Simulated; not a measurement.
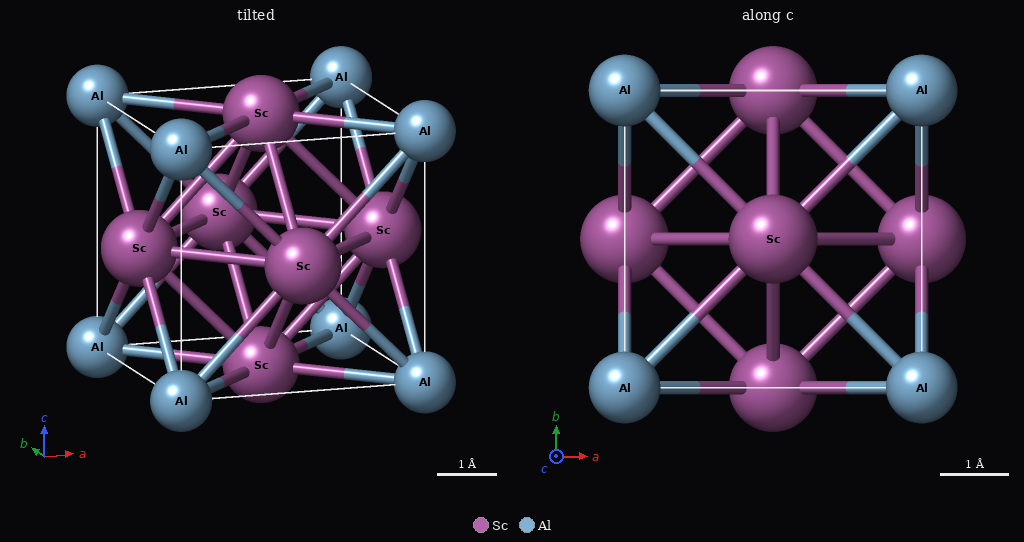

Ball-and-stick representation of a periodic structure, projected slightly off an axis and along the c axis. One conventional unit cell is framed, with atoms on its boundary repeated. Cell: a = 4.43 Å, b = 4.43 Å, c = 4.43 Å, α = 90.00°, β = 90.00°, γ = 90.00°.

The structure was taken from a structure listed in the Materials Project. Earlier steps of the study may have refined or changed the cell and positions. It was run through an electronic-structure code as a DFT input.

What structure is drawn here?

Chemical formula Sc3Al. Symmetry: Pm-3m (No. 221), primitive cubic lattice. Among the common structure types it is Cu₃Au (L1₂) type. Cell content: 3 Sc, 1 Al, that is 1 formula unit. About every Sc there are eight Sc and four Al in a cuboctahedral arrangement (about 3.1 Å to Sc, 3.1 Å to Al). Al bonds to twelve Sc in a cuboctahedral arrangement at about 3.1 Å. The bonds build a three-dimensional framework.

Setup: DFT LDA, scalar-relativistic, plane waves, PAW; a plane-wave cutoff of 420 eV, a 10×10×10 grid in reciprocal space, Gaussian smearing of 0.1 eV, no spin polarisation.

Metal or not?

No gap: in this calculation bands cross the Fermi level.

What net charge does each kind of atom have (Bader)?

Sc +0.61 e; Al -1.84 e.

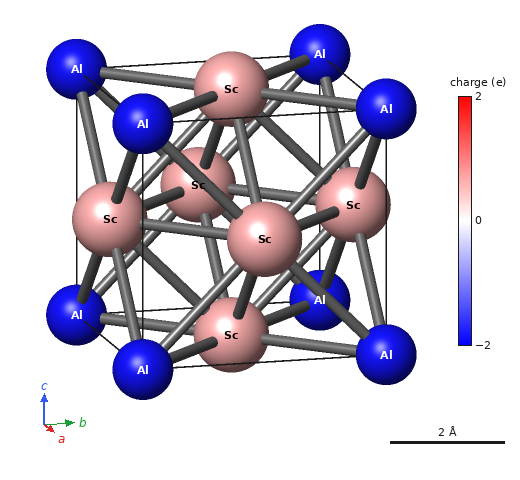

The atoms coloured by those charges. The run's cell of 4 atoms is drawn.

Has the structure come to rest?

No. All forces vanish to within 0.01 eV/Å. The pressure is -4.9 GPa, so the cell would contract.

Time and hardware: the LDA single point behind this (4 atoms in its input) took 45 s of wall time on one thread of Intel Xeon Platinum 8175M (Skylake/Cascade Lake), with a peak memory of 0.49 GiB. Launch command: `dft run input.yaml --threads 1 --pin off --max-ram 2560MiB --backend cpu --events-out ev --progress --plain --runs-dir out`. The host was shared, so the time is rough. The program was a development build.
